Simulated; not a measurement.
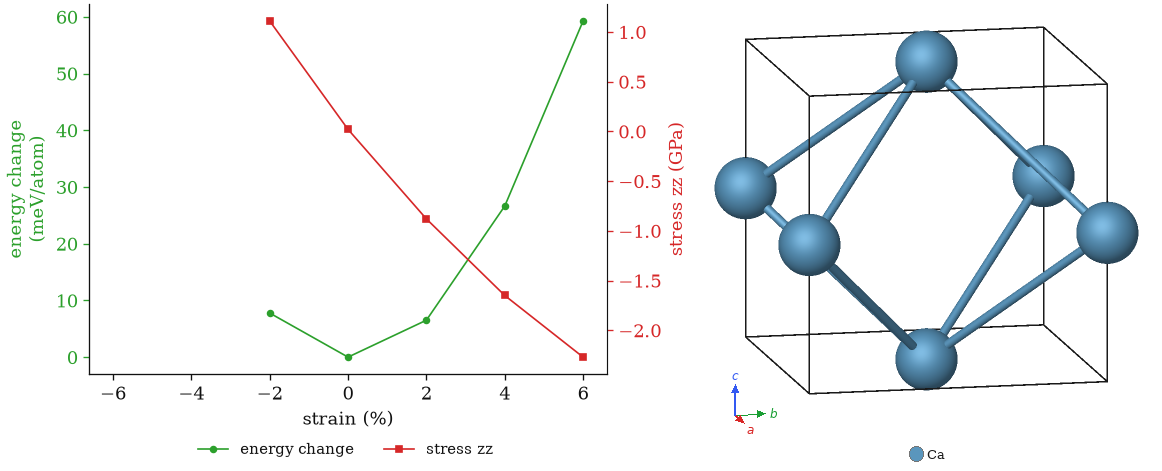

The plot gives the computed energy change and stress zz against strain for Ca, space group I4/mmm (No. 139). The cell is drawn beside the plot.

Cell as given: a = 4.328 Å, b = 4.328 Å, c = 4.306 Å, α = 90.00°, β = 90.00°, γ = 90.00°; 2 atoms.

Calculation: energy, stress and cell of a relaxed crystal along a series of strains, atoms and what the cell freedom names relaxed within the symmetry; stress is positive in compression; plane waves with PAW datasets, Γ-centred k mesh; energies extrapolated to zero smearing. Level: PBEsol, no spin polarisation.

- wave cutoff: 420 eV
- k mesh: 10×10×10
- occupations: Gaussian
- smearing width: 0.1 eV
- strain kind: isotropic
- cell freedom: cell held, all vectors scaled

The points at strain −6 % and −4 % are left out of the plot. What values does the calculation give there?

| strain (%) | energy change (meV/atom) | stress zz (GPa) |
| --- | --- | --- |
| −6 | 77.16 | 4.24 |
| −4 | 32.14 | 2.49 |

Cost: 7 timed runs behind this (PBEsol single point; inputs of 2 atoms) took 2.8 to 6.6 s of wall time each (median 3.5 s), on one thread (processor not recorded). The program was a development build.
